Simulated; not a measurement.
System: ZrS₂, space group P-3m1 (No. 164).

Starting cell:
```xyz
3
Lattice="3.6910 0.0000 0.0000 -1.8455 3.1965 0.0000 0.0000 0.0000 6.0963" Properties=species:S:1:pos:R:3 pbc="T T T"
Zr    0.0000    0.0000    0.0000
S     1.8455    1.0655    4.6594
S     0.0000    2.1310    1.4369
```

Input of one of the runs behind the figure:
```
crystal:
  lattice:
    - [3.5219179866, 0.0, 0.0]
    - [-1.7609589933, 3.0500704464, 0.0]
    - [0.0, 0.0, 5.4088937876]
  atoms:
    - { symbol: Zr, position: [0.0, 0.0, 0.0] }
    - { symbol: S, position: [0.6666666667, 0.3333333333, 0.7390409016] }
    - { symbol: S, position: [0.3333333333, 0.6666666667, 0.2609590984] }
basis:
  ecutwfc: 500
kpoints:
  mp_grid: { grid: [12, 12, 6] }
hamiltonian:
  xc: r2scan
scf:
  occupations: { method: gaussian, width: 0.02 }
output:
  forces: true
  stress: true
  eigenvalues: true
relax:
  adjacent_minimum: "off"
  f_tol: 0.008
  max_steps: 50
  cell: { stress_tol: 0.08, p_target: 10.0 }
```

Run as:
```bash
dft run input.yaml --threads 1 --pin off --max-ram 2560MiB --backend cpu --events-out ev --progress --plain --runs-dir out
```

Method: volume, enthalpy and cell of a crystal along a series of hydrostatic pressures at zero temperature, keeping its symmetry; changes are against the given cell; the k mesh follows the cell and the gap; plane waves with PAW datasets, Γ-centred k mesh. Level: r2SCAN, no spin polarisation.

wave cutoff 500 eV; occupations Gaussian; k mesh at zero pressure 12×12×6; smearing width at zero pressure 0.02 eV.

The change of b equals the change of a.

Predict the volume change and change of a against applied pressure. The applied pressure takes the values 0, 2, 5, 10, 20, 40 GPa.

The volume change falls from 0.00 % at applied pressure 0 GPa to −34.35 % at 40 GPa. The change of a falls from 0.00 % at applied pressure 0 GPa to −10.84 % at 40 GPa.

```json
{"applied pressure (GPa)": "0", "volume change (%)": "0.00", "change of a (%)": "0.00"}
{"applied pressure (GPa)": "2", "volume change (%)": "-7.17", "change of a (%)": "-0.88"}
{"applied pressure (GPa)": "5", "volume change (%)": "-12.49", "change of a (%)": "-2.00"}
{"applied pressure (GPa)": "10", "volume change (%)": "-18.04", "change of a (%)": "-3.59"}
{"applied pressure (GPa)": "20", "volume change (%)": "-25.29", "change of a (%)": "-6.34"}
{"applied pressure (GPa)": "40", "volume change (%)": "-34.35", "change of a (%)": "-10.84"}
```

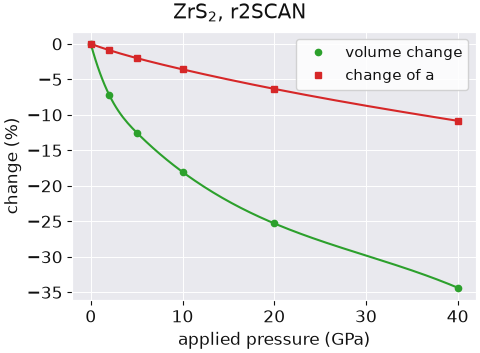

Keep in mind: a crossing between the sampled k points may be missed; narrow smearing for a metal.

Cost: 6 timed runs behind this (inputs of 3 atoms) took 48 to 80 s of wall time each (median 64 s), on one thread of Arm Neoverse V2 or Intel Xeon Platinum 8488C (Sapphire Rapids). Of these: r2SCAN cell relaxation, 58 s. The hosts were shared with other jobs. The program was a development build.
